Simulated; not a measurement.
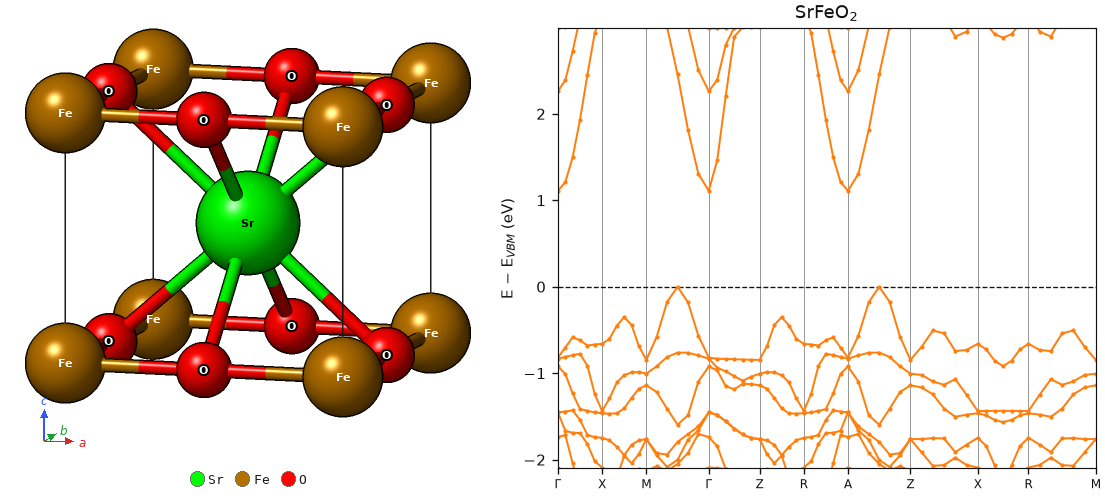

Band structure, beside the structure. Energies are counted from the top of the valence band. The path runs straight from each named point to the next. The path has few k points, so lines between them are rough.

System: SrFeO2, space group P4/mmm, 8 atoms in the cell; a = 5.71 Å, b = 5.35 Å, c = 5.35 Å, α = 64.46°, β = 57.77°, γ = 57.77°.

Computed with an electronic-structure code: DFT with r2SCAN, PAW plane waves, Ueff = 2.54 eV on Fe d, spin-polarised, 5×5×5 k mesh, 500 eV cutoff.

Question: Is there a gap? Give its size, its kind and where the band edges lie.

Answer: The material is gapped. The gap along this path is 1.11 eV and indirect, from the valence-band top between M and Γ to the conduction-band bottom at Γ; the smallest direct gap is 1.87 eV, between M and Γ.

Question: What are the direct gaps at Γ and A?

Answer: The direct gaps are 1.93 eV at Γ and 1.93 eV at A.

Question: The run is spin-polarised and the atoms carry moments, yet one set of bands shows. Why?

Answer: The order is antiferromagnetic: the moments cancel, and along this path the two spins have the same bands.

Gaps of Fe, Co and Ni magnets come out somewhat low on these PAW datasets. The run kept no symmetry, so the electronic state (orbital or magnetic order) can be less symmetric than the lattice.

Run time: the run behind this (8 atoms in its input) took 4 min of wall time on one thread (processor not recorded). The program was a development build.
